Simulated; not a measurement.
**Single-point calculation of TaC (part 1 of 2)**

- system: TaC (slab, 24 atoms in the cell)
- method: DFT PBE+D3(BJ), scalar-relativistic, plane waves, PAW, no spin polarisation

The structure derives from an entry of the Crystallography Open Database. It belongs to a series of runs on one base structure; here: the slab at its places in the relaxed adsorbed structure. Figures and captions count atoms from 1; the log counts them from 0 in places.

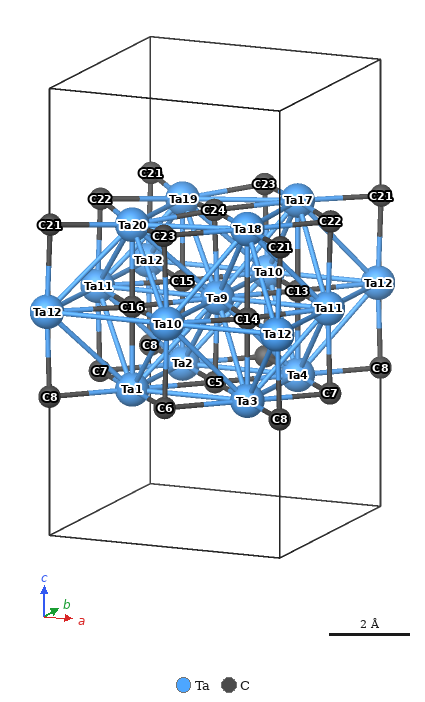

The input geometry (ball-and-stick view of the cell of the calculation, with the vacuum cut short, seen slightly off an axis; atoms are numbered from 1 in the order of the input). Near neighbours in the crystal (not all of them lie inside the picture): Ta has 5 C at 2.11 to 2.32 Å and 8 Ta at 3.06 to 3.16 Å; C has 5 Ta at 2.17 to 2.25 Å; Ta has 6 C at 2.17 to 2.27 Å and 12 Ta at 3.01 to 3.27 Å; C has 6 Ta at 2.11 to 2.32 Å.

Key numbers

| quantity | value |
| --- | --- |
| outcome | converged |
| electrons treated | 204 |
| free energy | −122210.6777 eV |
| work function, top face | 3.42 eV |
| work function, bottom face | 3.20 eV |
| Fermi energy | 3.635 eV |
| gap on the k-point mesh | none (metallic) |
| work function (upper face) | 3.42 eV |
| largest force (length of the vector) | 3.004 eV/Å |
| hardware | 4 threads of Arm Neoverse V1, 24 GiB of memory available, shared host |
| wall time | 30 s (CPU time 1.9 min) |
| peak memory | 2.2 GiB |

Remarks

Spin–orbit coupling is left out, which matters for Ta.

The input
```yaml
crystal:
  lattice:
    - [6.2855222138, 0.0, 0.0]
    - [0.0, 6.2855222138, 0.0]
    - [0.0, 0.0, 22.7549353806]
  atoms:
    - { symbol: Ta, position: [0.25, 0.25, 0.3515720816] }
    - { symbol: Ta, position: [0.25, 0.75, 0.3515720816] }
    - { symbol: Ta, position: [0.75, 0.25, 0.3515720816] }
    - { symbol: Ta, position: [0.75, 0.75, 0.3515720816] }
    - { symbol: C, position: [0.5, 0.5, 0.3515720816] }
    - { symbol: C, position: [0.5, 0.0, 0.3515720816] }
    - { symbol: C, position: [0.0, 0.5, 0.3515720816] }
    - { symbol: C, position: [0.0, 0.0, 0.3515720816] }
    - { symbol: Ta, position: [0.5102863044, 0.5010839095, 0.4471259795] }
    - { symbol: Ta, position: [0.5102483604, -0.0011593333, 0.4471088747] }
    - { symbol: Ta, position: [-0.0103723021, 0.5010964456, 0.4471380222] }
    - { symbol: Ta, position: [-0.0103552877, -0.0011665416, 0.4471348146] }
    - { symbol: C, position: [0.7498785086, 0.7499505081, 0.4463443712] }
    - { symbol: C, position: [0.7500109252, 0.2499373766, 0.4442845357] }
    - { symbol: C, position: [0.2499665923, 0.7499590274, 0.4448224177] }
    - { symbol: C, position: [0.2499066489, 0.2499810095, 0.4447800315] }
    - { symbol: Ta, position: [0.7498656365, 0.7499085167, 0.5482518977] }
    - { symbol: Ta, position: [0.7499113728, 0.249935759, 0.5452209916] }
    - { symbol: Ta, position: [0.2499500378, 0.7498837033, 0.5375528716] }
    - { symbol: Ta, position: [0.2498981268, 0.2501129733, 0.5373381201] }
    - { symbol: C, position: [0.0030075823, 0.0005730156, 0.5456667025] }
    - { symbol: C, position: [0.0029818118, 0.4993472334, 0.5457081113] }
    - { symbol: C, position: [0.4967246397, 0.0005231685, 0.5457057159] }
    - { symbol: C, position: [0.4968122155, 0.4994029673, 0.5457388588] }
basis:
  ecutwfc: 420
kpoints:
  mp_grid: { grid: [3, 3, 1] }
hamiltonian:
  xc: pbe
  dispersion: d3bj
scf:
  occupations: { method: gaussian, width: 0.1 }
output:
  forces: true
  eigenvalues: true
  write_density: true
  volumetric_format: npy
efield:
  axis: 3
  dipole_correction: true
  ramp_width: 0.04
```

Launched with:
```bash
dft run input.yaml --threads 4 --pin off --max-ram 10240MiB --backend cpu --events-out ev --progress --plain --runs-dir out
```

What the program printed
```
Engine: dft, aarch64-unknown-linux-gnu
Pseudopotentials: kind: paw
Pseudopotential: Ta, paw, valence charge 13, recommended cutoff 420 eV (normal), Ta.paw
Pseudopotential: C, paw, valence charge 4, recommended cutoff 420 eV (normal), C.paw
Functional definition: PBE
  parameter kappa = 0.804
  parameter beta = 0.06672455060314922
  exchange = pbe_x(kappa = kappa, mu = beta*pi^2/3)
  correlation = pbe_c(beta = beta)
Crystal: 24 atoms, lattice volume = 898.997 Å³
Basis set: ecut = 420 eV, 17673 PW (Γ), exchange–correlation on 90×90×320 points (8 copies of the dense FFT grid, shifted against one another)
Bands: 126, of which v1, the nominal top of the filled ones, is band 102 counted from 1 (101 counted from 0)
Symmetry: 1 space group operations
Space group: P1 (ITA 1), of the structure as read, at distance tolerance 9.7e-5 Å
k-points: 5 of 9 (time reversal used)
Non-local potential: Ta, projectors of the file, l = 0: 3, l = 1: 2, l = 2: 2, l = 3: 1
Non-local potential: C, projectors of the file, l = 0: 2, l = 1: 2, l = 2: 1
PAW form: soft (Blöchl's): semilocal exchange-correlation on the pseudo side does not see the compensation charge
PAW one-centre angular grid: Ta, 590 points (default); XC on 64 Gauss nodes
PAW one-centre angular grid: C, 110 points (default); XC on 64 Gauss nodes
Initial density: superposition of atomic densities (neutral atoms: chi_scale 0, normalization atom), corrected by the library's trained network
Initial wavefunctions: pseudopotential atomic-orbital guess
Functional: x = pbe(κ = 0.804, μ = 0.2195149727645171), c = pbe(β = 0.06672455060314922)
SCF iter   1: F=—  HF=-122210.763840 eV  |F-HF|=—  |Δ(HF+E_count)|=         —  Δρ=4.21e-3  dr2=1.00e0  ethr=1.77e-3  p=-0.022 e·Å  D=-4.49e-3 V/Å  ΔV_dip=0.10 eV  dr2_dipole=1.60e-2  V_vac-E_F(+/−)=3.53/3.43 eV  ⟨swp⟩=11.4  Hψ=3499  notcnv=0
efield: sawtooth ramp at fractional position 0.9299 (placed from the atoms, in the widest stretch of the axis that holds none; the zero of the levels goes with the place), width 0.0400; the density the first Hamiltonian is built on has a dipole p = -0.022 e·Å; the dipole correction subtracts the counter field D = -4.49e-3 V/Å, which shifts the + side's vacuum level by +0.10 eV against the − side's; the planar-averaged density in the ramp window peaks in size at 1.1e-5 e/Å³
preconditioner: auto → LDOS  [insulator: Δε(μ)=0.120 eV  Ē_g=7.480 eV  σ=0.100 eV  W_gap=0.60  n_scr=130 (ndim 8)  ℏωp=12.9 eV  f_vac=0.626  D(μ)=8.73/eV (n_scr^D=36)  ε∞_Penn≈4.0  β→1.0]
SCF iter   2: F=—  HF=-122210.722838 eV  |F-HF|=—  |Δ(HF+E_count)|=   4.10e-2  Δρ=3.60e-3  dr2=3.00e-1  ethr=4.90e-4  p=-0.045 e·Å  D=-9.00e-3 V/Å  ΔV_dip=0.20 eV  dr2_dipole=1.12e-3  V_vac-E_F(+/−)=3.45/3.24 eV  ⟨swp⟩=3.0  Hψ=999  notcnv=0  defer=69
SCF iter   3: F=—  HF=-122210.682460 eV  |F-HF|=—  |Δ(HF+E_count)|=   4.04e-2  Δρ=1.26e-3  dr2=3.48e-2  ethr=1.47e-4  p=-0.040 e·Å  D=-7.99e-3 V/Å  ΔV_dip=0.18 eV  dr2_dipole=6.08e-4  V_vac-E_F(+/−)=3.47/3.28 eV  ⟨swp⟩=2.0  Hψ=866  notcnv=0  defer=69
SCF iter   4: F=—  HF=-122210.678183 eV  |F-HF|=—  |Δ(HF+E_count)|=   4.28e-3  Δρ=3.08e-4  dr2=3.31e-3  ethr=1.71e-5  p=-0.042 e·Å  D=-8.55e-3 V/Å  ΔV_dip=0.19 eV  dr2_dipole=2.45e-4  V_vac-E_F(+/−)=3.45/3.25 eV  ⟨swp⟩=2.6  Hψ=896  notcnv=0  defer=58
SCF iter   5: F=—  HF=-122210.677988 eV  |F-HF|=—  |Δ(HF+E_count)|=   1.95e-4  Δρ=1.44e-4  dr2=5.67e-4  ethr=1.62e-6  p=-0.044 e·Å  D=-8.91e-3 V/Å  ΔV_dip=0.20 eV  dr2_dipole=8.52e-5  V_vac-E_F(+/−)=3.44/3.23 eV  ⟨swp⟩=2.2  Hψ=861  notcnv=0  defer=54
SCF iter   6: F=—  HF=-122210.678022 eV  |F-HF|=—  |Δ(HF+E_count)|=   3.42e-5  Δρ=8.98e-5  dr2=2.54e-4  ethr=2.78e-7  p=-0.046 e·Å  D=-9.18e-3 V/Å  ΔV_dip=0.21 eV  dr2_dipole=4.47e-5  V_vac-E_F(+/−)=3.43/3.22 eV  ⟨swp⟩=2.6  Hψ=886  notcnv=0  defer=54
SCF iter   7: F=—  HF=-122210.678016 eV  |F-HF|=—  |Δ(HF+E_count)|=   5.64e-6  Δρ=4.74e-5  dr2=9.25e-5  ethr=1.25e-7  p=-0.046 e·Å  D=-9.34e-3 V/Å  ΔV_dip=0.21 eV  dr2_dipole=2.02e-5  V_vac-E_F(+/−)=3.42/3.21 eV  ⟨swp⟩=2.0  Hψ=822  notcnv=0  defer=54
SCF iter   8: F=—  HF=-122210.677738 eV  |F-HF|=—  |Δ(HF+E_count)|=   2.78e-4  Δρ=2.59e-5  dr2=1.82e-5  ethr=4.53e-8  p=-0.047 e·Å  D=-9.45e-3 V/Å  ΔV_dip=0.22 eV  dr2_dipole=3.93e-6  V_vac-E_F(+/−)=3.42/3.20 eV  ⟨swp⟩=2.0  Hψ=857  notcnv=0  defer=42
SCF iter   9: F=—  HF=-122210.677739 eV  |F-HF|=—  |Δ(HF+E_count)|=   7.95e-7  Δρ=1.27e-5  dr2=4.74e-6  ethr=8.93e-9  p=-0.047 e·Å  D=-9.50e-3 V/Å  ΔV_dip=0.22 eV  dr2_dipole=7.83e-7  V_vac-E_F(+/−)=3.42/3.20 eV  ⟨swp⟩=2.6  Hψ=890  notcnv=0  defer=42
SCF iter  10: F=—  HF=-122210.677739 eV  |F-HF|=—  |Δ(HF+E_count)|=   1.07e-8  Δρ=5.54e-6  dr2=1.08e-6  ethr=2.32e-9  p=-0.047 e·Å  D=-9.51e-3 V/Å  ΔV_dip=0.22 eV  dr2_dipole=2.09e-7  V_vac-E_F(+/−)=3.42/3.20 eV  ⟨swp⟩=2.6  Hψ=945  notcnv=0  defer=42
SCF iter  11: F=—  HF=-122210.677739 eV  |F-HF|=—  |Δ(HF+E_count)|=   1.14e-7  Δρ=3.34e-6  dr2=2.17e-7  ethr=5.28e-10  p=-0.047 e·Å  D=-9.52e-3 V/Å  ΔV_dip=0.22 eV  dr2_dipole=2.13e-8  V_vac-E_F(+/−)=3.42/3.20 eV  ⟨swp⟩=2.0  Hψ=824  notcnv=0  defer=42
SCF iter  12: F=-122210.677739 eV  HF=-122210.677739 eV  |F-HF|=2.26e-9  |Δ(HF+E_count)|=   1.95e-7  Δρ=1.63e-6  dr2=5.51e-8  ethr=4.90e-11  p=-0.047 e·Å  D=-9.53e-3 V/Å  ΔV_dip=0.22 eV  dr2_dipole=3.64e-9  V_vac-E_F(+/−)=3.42/3.20 eV  ⟨swp⟩=23.2  Hψ=3598  notcnv=0
SCF 1 converged in 12 iterations: F = -122210.677739 eV  dr2 = 5.51e-8
  greatest PAW one-centre occupation: 0.999 electrons in one spin orbital (limit 2), on the Ta atom at site 19 (counted from 0), in its partial waves of l = 0
```

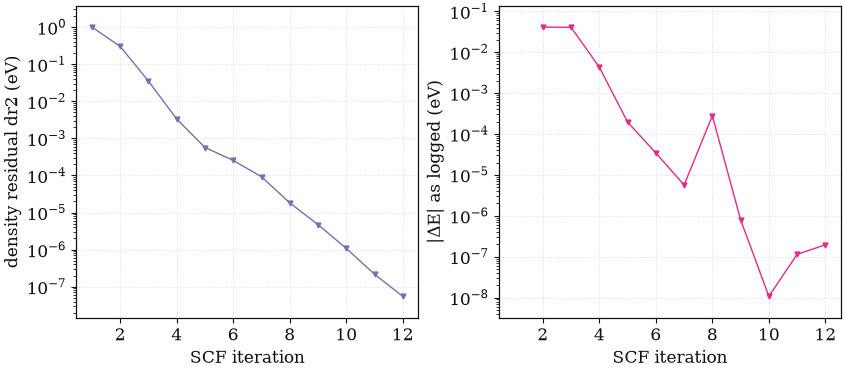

Convergence of the self-consistent field: density residual dr2 and size of the energy change against the SCF iteration. The residual falls at every step.

```
SCF converged after 12 iterations
Free energy (F): -122210.677739 eV
Harris-Foulkes:  -122210.677739 eV  (|F-HF|=2.26e-9)
Internal energy: -122210.617455 eV  (E = F + TS)
E sigma→0 (E₀):  -122210.647597 eV
Entropy (-TS):   -0.060284 eV (-2.512 meV/atom)
Fermi energy:    3.634992 eV
Dipole field:    D = -0.009567 V/Å  (p = -0.047533 e·Å, saw-weighted, corrected)
Work function:   Φ+ = 3.4203 eV   Φ− = 3.2026 eV
Levels:          The Fermi level and band energies are counted from a zero that moves with the ramp; work functions are not
--- Per-component energies (eV) ---
  E_band       = -4090.225905
  E_kinetic    = 5448.838653
  E_local      = -194885.262045  (includes V_loc(G=0)·N_el)
  E_nonlocal   = 493.035414
  E_hartree    = 94727.716962
  E_xc         = -3200.309189
  E_vxc        = -3165.752240  (∫ρ·V_xc dr)
  E_paw        = -101948.788819  (= ΣΔE_a)
  E_vpaw       = -1436.388301  (= ΣTr[D̂ρ^β])
  E_aug_tail   = 0.001954  (compensation charges beyond the density's cutoff)
  E_efield     = 0.000227  (sawtooth field / dipole correction)
  E_vefield    = -0.126602  (∫n·V_field dr)
  E_ewald      = 77161.382775
  E_disp       = -7.233387  (pairwise vdW)
  E_smearing   = -0.060284  (= −TS)
  E_closure    = 0.000000  (closes the sum)
  Σ components = -122210.677739   (vs F -122210.677739, Δ=0.00e0)
--- Forces (eV/Å), atoms counted from 1 ---
  atom   1  Ta    -0.00317319     0.00052307     2.00967655
  atom   2  Ta    -0.00247717    -0.00140806     1.98574207
  atom   3  Ta     0.00104756    -0.00119191     1.34039729
  atom   4  Ta     0.00023158    -0.00129848     1.52084112
  atom   5  C     -0.06645588     0.01573581    -1.73534673
  atom   6  C     -0.06684583    -0.01675793    -1.73811329
  atom   7  C      0.06557554     0.01537925    -1.73505808
  atom   8  C      0.06539027    -0.01654404    -1.73652161
  atom   9  Ta    -0.15058081     0.01337611     0.12411202
  atom  10  Ta    -0.14946737    -0.01342450     0.13588235
  atom  11  Ta     0.14635383     0.01969987     0.11530887
  atom  12  Ta     0.14683054    -0.02003379     0.12002571
  atom  13  C      0.00841524     0.00321439     0.78830096
  atom  14  C     -0.00709288     0.00281159     1.23465317
  atom  15  C      0.00007434    -0.00032029     0.10319747
  atom  16  C      0.00444938     0.00058898     0.07785148
  atom  17  Ta     0.00131088     0.00397965    -3.00364251
  atom  18  Ta    -0.00260439    -0.00204745    -2.42774482
  atom  19  Ta    -0.00290903     0.01237351    -0.12895427
  atom  20  Ta     0.00232990    -0.01549537    -0.25577285
  atom  21  C     -0.28841882    -0.07026287     0.80676844
  atom  22  C     -0.28689919     0.07088105     0.80284938
  atom  23  C      0.29581570    -0.06561011     0.79877218
  atom  24  C      0.28910029     0.06583105     0.79679849
  max |Σ_I F_I| component: 2.34e-5 eV/Å
--- Band table (eV; the first three rows and the last of 5) ---
```
